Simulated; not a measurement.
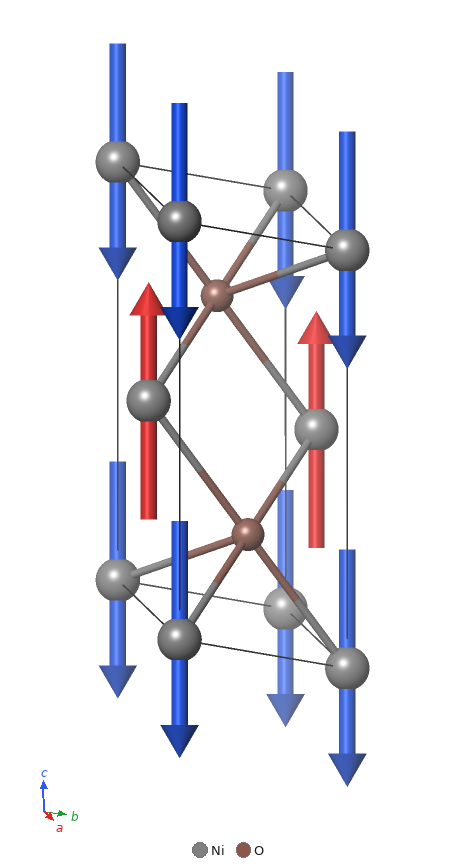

Crystal structure, ball-and-stick style, seen slightly off an axis. The wireframe shows the cell (the run's own, in a reduced setting). Arrows are the site magnetic moments above 0.25 μB (those induced on non-metal atoms are left out); longer means larger, and red and blue are up and down (without spin-orbit coupling the axis itself is arbitrary).

This is the state reached for NiO. The calculation used DFT PBEsol, scalar-relativistic, plane waves, PAW, with wavefunction cutoff 420 eV, k-points about 0.21 Å⁻¹ apart, Gaussian smearing of 0.15 eV, collinear spins.

Characterise the magnetic order.

Answer. Antiferromagnetic (within this cell). Site moments: 1 Ni +1.3 μB and 1 Ni −1.3 μB. The net spin moment of the whole cell is 0.0 μB.

The model was built from a structure as deposited in the Crystallography Open Database. Atoms and cell were optimised with DFT PBEsol, scalar-relativistic, plane waves, PAW.

Run time: the PBEsol cell relaxation behind this (4 atoms in its input) took 10 min on 2 threads of Intel Xeon 6975P-C (Granite Rapids), with a peak memory of 2.5 GiB. The host was shared, and the program was a development build.
